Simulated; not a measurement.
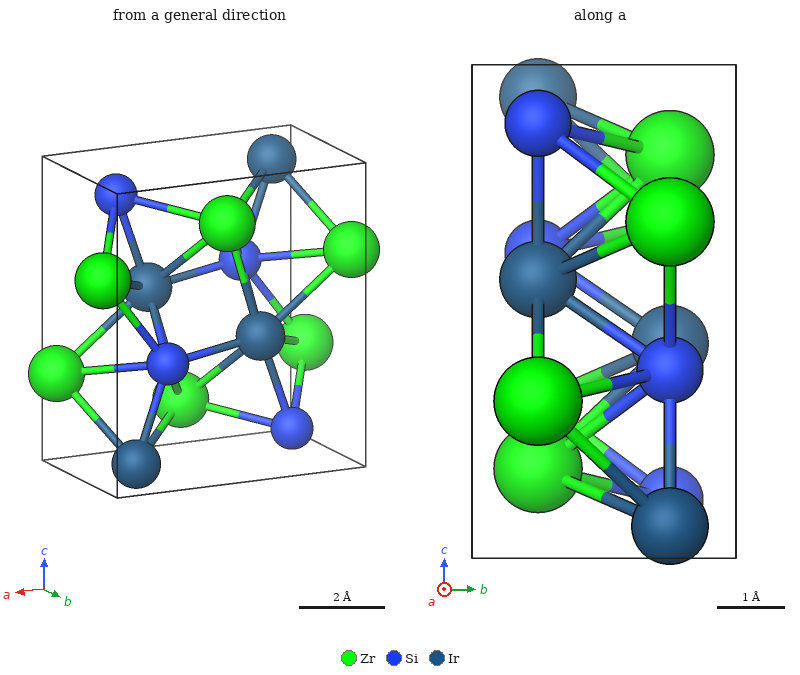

The crystal in a ball-and-stick representation, seen from a general direction and along the a axis. Thin lines show the conventional unit cell, with boundary atoms drawn in all their periodic places.

Unit-cell dimensions: a = 6.578 Å, b = 3.978 Å, c = 7.435 Å, α = 90.00°, β = 90.00°, γ = 90.00°.

Q: Determine the stoichiometry.

A: ZrSiIr. The cell holds 4 Zr, 4 Si, 4 Ir, counting shared atoms by their share.

Q: Which space group does it belong to?

A: Pnma (No. 62), with Zr on 4c, Si on 4c and Ir on 4c.

Q: What extended units do the bonds make?

A: The bonds build a three-dimensional framework.

The structure comes from a structure listed in the Materials Project. Earlier steps of the study may have refined or changed the cell and positions. A calculation with the program used it as input.

Run time: the PBE single point behind this (12 atoms in its input) needed 5.7 min of wall time on one thread of Intel Xeon at 2.7 GHz, with a peak memory of 2.1 GiB. The host was shared with other jobs. The program was a development build.
